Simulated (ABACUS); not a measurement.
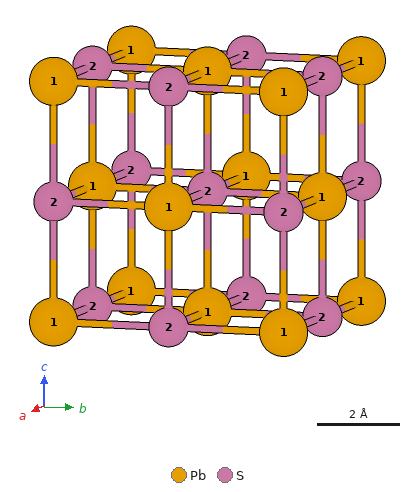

**Figure 1.** The structure (ball-and-stick view of the cell 4 times as large as that of the calculation, set on its symmetry axes, seen slightly off an axis; atoms are numbered from 1 in the order of the input). Near neighbours in the crystal (not all of them lie inside the picture): Pb has 6 S at 2.97 Å; S has 6 Pb at 2.97 Å.

# Run report: PbS, band-structure run

- system: PbS (2 atoms in the cell)
- method: Kohn-Sham DFT of a periodic cell, HLE16, SG15 ONCV 1.2 PBE, no spin polarisation (ABACUS 3.10.1)

The structure derives from an entry of the Crystallography Open Database. It belongs to a series of runs on one base structure; here: bands on the converged density.

## The input
```
INPUT_PARAMETERS
suffix              PbS
calculation         nscf
basis_type          pw
pseudo_dir          ./
symmetry            -1
dft_functional      GGA_XC_HLE16
ecutwfc             63.0
pseudo_rcut         10
nspin               1
nbands              20
ks_solver           dav
smearing_method     fd
smearing_sigma      0.00367493
scf_thr             1e-08
scf_nmax            100
mixing_type         broyden
mixing_beta         0.7
init_chg            file
pw_diag_thr         1e-07
out_band            1
kpar                4
```

## File STRU
```
ATOMIC_SPECIES
Pb 207.2000 Pb_ONCV_PBE-1.2.upf
S 32.0600 S_ONCV_PBE-1.2.upf

LATTICE_CONSTANT
1.8897261246

LATTICE_VECTORS
0.0000000000 2.9657500000 2.9657500000
2.9657500000 0.0000000000 2.9657500000
2.9657500000 2.9657500000 0.0000000000

ATOMIC_POSITIONS
Direct

Pb
0.0
1
0.0000000000 0.0000000000 0.0000000000 1 1 1

S
0.0
1
0.5000000000 0.5000000000 0.5000000000 1 1 1
```

## File KPT
```
K_POINTS
12
Line
0.00000000 0.00000000 0.00000000 10 // G
0.50000000 0.00000000 0.50000000 10 // X
0.50000000 0.25000000 0.75000000 10 // W
0.37500000 0.37500000 0.75000000 10 // K
0.00000000 0.00000000 0.00000000 10 // G
0.50000000 0.50000000 0.50000000 10 // L
0.62500000 0.25000000 0.62500000 10 // U
0.50000000 0.25000000 0.75000000 10 // W
0.50000000 0.50000000 0.50000000 10 // L
0.37500000 0.37500000 0.75000000 1 // K
0.62500000 0.25000000 0.62500000 10 // U
0.50000000 0.00000000 0.50000000 1 // X
```

Run on 4 threads of Intel Xeon @ 2.50GHz (Skylake/Cascade Lake), 16 GiB of memory available, shared host.

Run as:
```bash
OMP_NUM_THREADS=1 mpirun -np 4 abacus > log
```

## Log
```
ABACUS v3.10.1

               Atomic-orbital Based Ab-initio Computation at UStc

 ------------------------------------------------------------------------------------

 READING GENERAL INFORMATION
                           global_out_dir = OUT.PbS/
                           global_in_card = INPUT
                               pseudo_dir = ./
                              orbital_dir =
                                    DSIZE = 4
                                    GSIZE = 1

 READING UNITCELL INFORMATION
                                    ntype = 2
                  lattice constant (Bohr) = 1.88973
              lattice constant (Angstrom) = 1

 READING ATOM TYPE 1
                               atom label = Pb
                      L=0, number of zeta = 1
                      L=1, number of zeta = 1
                      L=2, number of zeta = 1
             number of atom for this type = 1

 READING ATOM TYPE 2
                               atom label = S
                      L=0, number of zeta = 1
                      L=1, number of zeta = 1
                      L=2, number of zeta = 1
             number of atom for this type = 1

                        TOTAL ATOM NUMBER = 2
DIRECT COORDINATES
    atom                   x                   y                   z     mag                  vx                  vy                  vz
taud_Pb1            0.0000000000        0.0000000000        0.0000000000  0.0000        0.0000000000        0.0000000000        0.0000000000
taud_S1            0.5000000000        0.5000000000        0.5000000000  0.0000        0.0000000000        0.0000000000        0.0000000000

                          Volume (Bohr^3) = 352.071
                             Volume (A^3) = 52.1715

 Lattice vectors: (Cartesian coordinate: in unit of a_0)
                   +0            +2.96575            +2.96575
             +2.96575                  +0            +2.96575
             +2.96575            +2.96575                  +0
 Reciprocal vectors: (Cartesian coordinate: in unit of 2 pi/a_0)
            -0.168591           +0.168591           +0.168591
            +0.168591           -0.168591           +0.168591
            +0.168591           +0.168591           -0.168591
 The esolver type has been set to : ksdft_pw

                PAO radial cut off (Bohr) = 10

 Read in pseudopotential file is Pb_ONCV_PBE-1.2.upf
                     pseudopotential type = NC
          exchange-correlation functional = PBE
                 nonlocal core correction = 0
                        valence electrons = 14
                                     lmax = 3
                           number of zeta = 0
                     number of projectors = 8
                           L of projector = 0
                           L of projector = 0
                           L of projector = 1
                           L of projector = 1
                           L of projector = 2
                           L of projector = 2
                           L of projector = 3
                           L of projector = 3
 XC functional updated to : GGA_XC_HLE16
          exchange-correlation functional = GGA_XC_HLE16
                PAO radial cut off (Bohr) = 10

 Read in pseudopotential file is S_ONCV_PBE-1.2.upf
                     pseudopotential type = NC
          exchange-correlation functional = PBE
                 nonlocal core correction = 0
                        valence electrons = 6
                                     lmax = 1
                           number of zeta = 0
                     number of projectors = 4
                           L of projector = 0
                           L of projector = 0
                           L of projector = 1
                           L of projector = 1
 XC functional updated to : GGA_XC_HLE16
          exchange-correlation functional = GGA_XC_HLE16
     initial pseudo atomic orbital number = 0

 SETUP THE ELECTRONS NUMBER
            electron number of element Pb = 14
      total electron number of element Pb = 14
             electron number of element S = 6
       total electron number of element S = 6
            AUTOSET number of electrons:  = 20
                           occupied bands = 10
                                   NBANDS = 20
                                   NLOCAL = 18

%%%%%%%%%%%%%%%%%%%%%%%%%%%%%%%%%%%%%%%%%%%%%%%%%%%%%%%%%%%%%%%%%%%%%%%%%%%%%%%%%%%%%%%%%%%%%%%%%%%%%%%%%%
 Warning: the number of valence electrons in pseudopotential > 4 for Pb: [Xe] 4f14 5d10 6s2 6p2
 Pseudopotentials with additional electrons can yield (more) accurate outcomes, but may be less efficient.
 If you're confident that your chosen pseudopotential is appropriate, you can safely ignore this warning.
%%%%%%%%%%%%%%%%%%%%%%%%%%%%%%%%%%%%%%%%%%%%%%%%%%%%%%%%%%%%%%%%%%%%%%%%%%%%%%%%%%%%%%%%%%%%%%%%%%%%%%%%%%

 SETUP THE PLANE WAVE BASIS
 energy cutoff for charge/potential (unit:Ry) = 252
            fft grid for charge/potential = [ 45, 45, 45 ]
                        fft grid division = [ 1, 1, 1 ]
        big fft grid for charge/potential = [ 45, 45, 45 ]
                                     nbxx = 91125
                                     nrxx = 91125

 SETUP PLANE WAVES FOR CHARGE/POTENTIAL
                    number of plane waves = 23589
                         number of sticks = 1075

 PARALLEL PW FOR CHARGE/POTENTIAL
     PROC   COLUMNS(POT)             PW
        1           1075          23589
 --------------- sum -------------------
        1           1075          23589
                            number of |g| = 269
                                  max |g| = 22.7385
                                  min |g| = 0

----------- Double Check Mixing Parameters Begin ------------
mixing_type: broyden
mixing_beta: 0.7
mixing_gg0: 1
mixing_gg0_min: 0.1
mixing_ndim: 8
----------- Double Check Mixing Parameters End ------------

 SETUP K-POINTS
                                    nspin = 1
                                   nkstot = 102
K-POINTS DIRECT COORDINATES
 KPOINTS    DIRECT_X    DIRECT_Y    DIRECT_Z  WEIGHT
       1  0.00000000  0.00000000  0.00000000  1.0000
       2  0.05000000  0.00000000  0.05000000  1.0000
       3  0.10000000  0.00000000  0.10000000  1.0000
       4  0.15000000  0.00000000  0.15000000  1.0000
       5  0.20000000  0.00000000  0.20000000  1.0000
       6  0.25000000  0.00000000  0.25000000  1.0000
       7  0.30000000  0.00000000  0.30000000  1.0000
       8  0.35000000  0.00000000  0.35000000  1.0000
       9  0.40000000  0.00000000  0.40000000  1.0000
      10  0.45000000  0.00000000  0.45000000  1.0000
      11  0.50000000  0.00000000  0.50000000  1.0000
      12  0.50000000  0.02500000  0.52500000  1.0000
      13  0.50000000  0.05000000  0.55000000  1.0000
      14  0.50000000  0.07500000  0.57500000  1.0000
      15  0.50000000  0.10000000  0.60000000  1.0000
      16  0.50000000  0.12500000  0.62500000  1.0000
      17  0.50000000  0.15000000  0.65000000  1.0000
      18  0.50000000  0.17500000  0.67500000  1.0000
      19  0.50000000  0.20000000  0.70000000  1.0000
      20  0.50000000  0.22500000  0.72500000  1.0000
      21  0.50000000  0.25000000  0.75000000  1.0000
      22  0.48750000  0.26250000  0.75000000  1.0000
      23  0.47500000  0.27500000  0.75000000  1.0000
      24  0.46250000  0.28750000  0.75000000  1.0000
      25  0.45000000  0.30000000  0.75000000  1.0000
      26  0.43750000  0.31250000  0.75000000  1.0000
      27  0.42500000  0.32500000  0.75000000  1.0000
      28  0.41250000  0.33750000  0.75000000  1.0000
      29  0.40000000  0.35000000  0.75000000  1.0000
      30  0.38750000  0.36250000  0.75000000  1.0000
[... 72 further k points ...]

           k-point number in this process = 26
       minimum distributed K point number = 25

[... K-POINTS CARTESIAN COORDINATES: 26 rows ...]

[... K-POINTS DIRECT COORDINATES: 26 rows ...]

 SETUP PLANE WAVES FOR WAVE FUNCTIONS
     energy cutoff for wavefunc (unit:Ry) = 63
              fft grid for wave functions = [ 45, 45, 45 ]
                    number of plane waves = 3719
                         number of sticks = 313

 PARALLEL PW FOR WAVE FUNCTIONS
     PROC   COLUMNS(POT)             PW
        1            313           3719
 --------------- sum -------------------
        1            313           3719

 SETUP NONLOCAL PSEUDOPOTENTIALS IN PLANE WAVE BASIS
 Pb non-local projectors:
 projector 1 L=0
 projector 2 L=0
 projector 3 L=1
 projector 4 L=1
 projector 5 L=2
 projector 6 L=2
 projector 7 L=3
 projector 8 L=3
 S non-local projectors:
 projector 1 L=0
 projector 2 L=0
 projector 3 L=1
 projector 4 L=1
      TOTAL NUMBER OF NONLOCAL PROJECTORS = 40

 Init Non-Local PseudoPotential table :
 Init Non-Local-Pseudopotential done.

                                     npwx = 3000

 -------------------------------------------
 NONSELF-CONSISTENT
 -------------------------------------------
                                 init_chg = file
 try to read charge from file
 Read in the charge density: OUT.PbS//PbS-CHARGE-DENSITY.restart

 PW ALGORITHM --------------- ION=   1  ELEC=   1--------------------------------
 k(1/102) Iter steps (avg)=12 threshold=1e-07
 k(2/102) Iter steps (avg)=12 threshold=1e-07
 k(3/102) Iter steps (avg)=13 threshold=1e-07
 k(4/102) Iter steps (avg)=14 threshold=1e-07
 k(5/102) Iter steps (avg)=16 threshold=1e-07
 k(6/102) Iter steps (avg)=25 threshold=1e-07
 k(7/102) Iter steps (avg)=23 threshold=1e-07
 k(8/102) Iter steps (avg)=23 threshold=1e-07
 k(9/102) Iter steps (avg)=22 threshold=1e-07
 k(10/102) Iter steps (avg)=19 threshold=1e-07
 k(11/102) Iter steps (avg)=20 threshold=1e-07
 k(12/102) Iter steps (avg)=19 threshold=1e-07
 k(13/102) Iter steps (avg)=22 threshold=1e-07
 k(14/102) Iter steps (avg)=20 threshold=1e-07
 k(15/102) Iter steps (avg)=19 threshold=1e-07
 k(16/102) Iter steps (avg)=19 threshold=1e-07
 k(17/102) Iter steps (avg)=20 threshold=1e-07
 k(18/102) Iter steps (avg)=22 threshold=1e-07
 k(19/102) Iter steps (avg)=21 threshold=1e-07
 k(20/102) Iter steps (avg)=19 threshold=1e-07
 k(21/102) Iter steps (avg)=20 threshold=1e-07
 k(22/102) Iter steps (avg)=19 threshold=1e-07
 k(23/102) Iter steps (avg)=24 threshold=1e-07
 k(24/102) Iter steps (avg)=21 threshold=1e-07
 k(25/102) Iter steps (avg)=24 threshold=1e-07
 k(26/102) Iter steps (avg)=21 threshold=1e-07
[... levels at 26 k points of this process ...]

 Density error is 0.00000000000
                          Error Threshold = 1.00000000000e-07
----------------------------------------------------------
     Energy           Rydberg                 eV
----------------------------------------------------------
 E_KohnSham     -137.4829606056      -1870.5516421453
 E_KS(sigma->0) -137.4829606045      -1870.5516421301
 E_Harris       -137.4829606056      -1870.5516421453
 E_band         -7.3121257534        -99.4865747393
 E_one_elec     -29.4463961447       -400.6387731337
 E_Hartree      26.1078360850        355.2153332061
 E_xc           -22.9147564978       -311.7712566523
 E_Ewald        -111.2296440458      -1513.3569455350
 E_entropy(-TS) -0.0000000022        -0.0000000304
 E_descf        0.0000000000         0.0000000000
 E_exx          0.0000000000         0.0000000000
 E_Fermi        0.5691825195         7.7441254671
----------------------------------------------------------

 charge density convergence is achieved
 final etot is -1870.5516421 eV
 EFERMI = 7.7441254671 eV

 STATE ENERGY(eV) AND OCCUPATIONS    NSPIN == 1
 1/26 kpoint (Cartesian) = 0.0000 0.0000 0.0000 (2975 pws)
       1       -11.5409      0.0196078
       2       -11.5409      0.0196078
       3       -11.5409      0.0196078
       4       -11.4926      0.0196078
       5       -11.4926      0.0196078
       6       -6.28075      0.0196078
       7       0.798893      0.0196078
       8        5.10723      0.0196078
       9        5.10723      0.0196078
      10        5.10723      0.0196078
      11        12.6093    1.08074e-44
      12        12.6093    1.08074e-44
      13        12.6093    1.08074e-44
      14        14.9026    1.30315e-64
      15        14.9026    1.30315e-64
      16        14.9026    1.30315e-64
      17        16.8031    4.04804e-81
      18        16.8031    4.04803e-81
      19        17.8186        0.00000
      20        18.1484        0.00000

 2/26 kpoint (Cartesian) = 0.0000 0.016859 0.0000 (2951 pws)
       1       -11.5412      0.0196078
       2       -11.5399      0.0196078
       3       -11.5399      0.0196078
       4       -11.4937      0.0196078
       5       -11.4922      0.0196078
       6       -6.25339      0.0196078
       7       0.709724      0.0196078
       8        5.07928      0.0196078
       9        5.07928      0.0196078
      10        5.24794      0.0196078
      11        12.1423    1.23235e-40
      12        12.5544    3.24309e-44
      13        12.5544    3.24309e-44
      14        14.7714    1.79644e-63
      15        15.0801    3.74117e-66
      16        15.0801    3.74117e-66
      17        16.8300    2.36346e-81
      18        17.1166    7.66324e-84
      19        18.1096        0.00000
      20        18.3576        0.00000

 3/26 kpoint (Cartesian) = 0.0000 0.033718 0.0000 (2966 pws)
       1       -11.5423      0.0196078
       2       -11.5371      0.0196078
       3       -11.5371      0.0196078
       4       -11.4973      0.0196078
       5       -11.4909      0.0196078
       6       -6.17206      0.0196078
       7       0.483213      0.0196078
       8        4.99835      0.0196078
       9        4.99835      0.0196078
      10        5.60159      0.0196078
      11        11.1815    2.72759e-32
      12        12.4456    2.85774e-43
      13        12.4456    2.85774e-43
      14        14.4539    1.02824e-60
      15        15.5494    3.14062e-70
      16        15.5494    3.14061e-70
      17        16.9101    4.76238e-82
      18        17.4391    1.21078e-86
      19        18.9078        0.00000
      20        19.1827        0.00000

 4/26 kpoint (Cartesian) = 0.0000 0.050577 0.0000 (2958 pws)
       1       -11.5439      0.0196078
       2       -11.5328      0.0196078
       3       -11.5328      0.0196078
       4       -11.5036      0.0196078
       5       -11.4890      0.0196078
       6       -6.03937      0.0196078
       7       0.199386      0.0196078
       8        4.87306      0.0196078
       9        4.87306      0.0196078
      10        5.97604      0.0196078
      11        10.2663    2.42701e-24
      12        12.3672    1.37088e-42
      13        12.3672    1.37088e-42
      14        14.0697    2.23257e-57
      15        16.2066    6.13835e-76
      16        16.2066    6.13835e-76
      17        17.0422    3.39053e-83
      18        17.6634    1.36237e-88
      19        19.6781        0.00000
      20        20.7019        0.00000

 5/26 kpoint (Cartesian) = 0.0000 0.067437 0.0000 (2946 pws)
       1       -11.5459      0.0196078
       2       -11.5272      0.0196078
       3       -11.5272      0.0196078
       4       -11.5130      0.0196078
       5       -11.4865      0.0196078
       6       -5.86095      0.0196078
       7     -0.0762147      0.0196078
       8        4.71696      0.0196078
       9        4.71696      0.0196078
      10        6.04506      0.0196078
      11        9.80761    2.33983e-20
      12        12.3608    1.55831e-42
      13        12.3608    1.55831e-42
      14        13.6898    4.45808e-54
      15        16.9741    1.32360e-82
      16        16.9741    1.32360e-82
      17        17.2245    8.84195e-85
      18        17.9187        0.00000
      19        20.5947        0.00000
      20        22.3459        0.00000

 6/26 kpoint (Cartesian) = 0.0000 0.084296 0.0000 (2978 pws)
       1       -11.5482      0.0196078
       2       -11.5251      0.0196078
       3       -11.5210      0.0196078
       4       -11.5210      0.0196078
       5       -11.4838      0.0196078
       6       -5.64703      0.0196078
       7      -0.302210      0.0196078
       8        4.54672      0.0196078
       9        4.54672      0.0196078
      10        5.58181      0.0196078
      11        10.0373    2.36914e-22
      12        12.4320    3.75234e-43
      13        12.4320    3.75234e-43
      14        13.3469    4.24006e-51
      15        17.4515    9.44562e-87
      16        17.7893        0.00000
      17        17.7893        0.00000
      18        18.2389        0.00000
      19        21.6194        0.00000
      20        23.7577        0.00000

[... levels at 20 further k points ...]

 --------------------------------------------
 !FINAL_ETOT_IS -1870.551642145337 eV
 --------------------------------------------

 Output bands in file: OUT.PbS/BANDS_1.dat
```

## Summary

| quantity | value |
| --- | --- |
| outcome | converged |
| space group (tolerance 0.01 Å) | Fm-3m (225) |
| electrons treated | 20 |
| Fermi energy of the self-consistent step | 7.745 eV |
| gap on the band path | 1.49 eV |
| wall time | 20 s (CPU time 80 s) |
| peak memory | 0.44 GiB |

## Notes

Spin–orbit coupling is left out, which matters for Pb.
